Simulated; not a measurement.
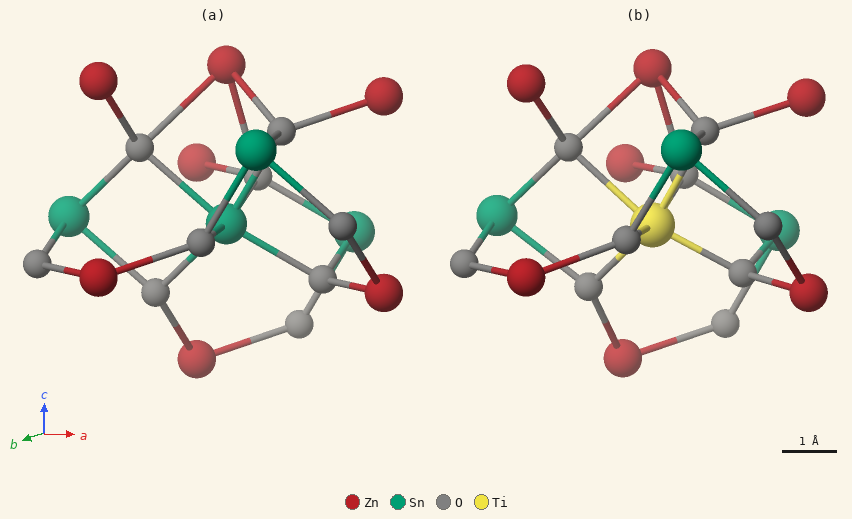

Left: perfect ZnSnO3. Right: the same region with one point defect, after relaxing the atoms in a supercell of 40 sites. The picture is a ball-and-stick view of the atoms within 3.8 Å of one point, seen from a free direction.

Theory: DFT PBE, scalar-relativistic, plane waves, PAW. Settings: plane-wave cutoff 420 eV; k-point mesh 2 × 2 × 2; occupations gaussian; smearing width 0.01 eV; mesh shifted by (0.5, 0.5, 0.5); collinear spin. The cell is small and the k-mesh coarse, so the numbers are rough. The axes drawn are those of the host's conventional cell.

**What kind of defect was made?**

A tin atom is replaced by titanium.

The charge state of the cell is 0.

**How does the lattice respond?**

In the host the Sn atom has 6 O at 2.07 to 2.14 Å; the Ti atom ends with 6 O at 1.90 to 2.13 Å. Of the host's atoms, an oxygen atom moves furthest from its site, by 0.17 Å. The cell ends without a net magnetic moment.

Wall-clock times with 40 atoms in the input, where recorded: PBE single point, 3.1 s on 4 threads of Intel Xeon Platinum 8488C (Sapphire Rapids); PBE relaxation, 6.5 min on 4 threads of Arm Neoverse V1. Each time covers all that its run computed. The machines were shared, so the times are rough. The program was a development build.
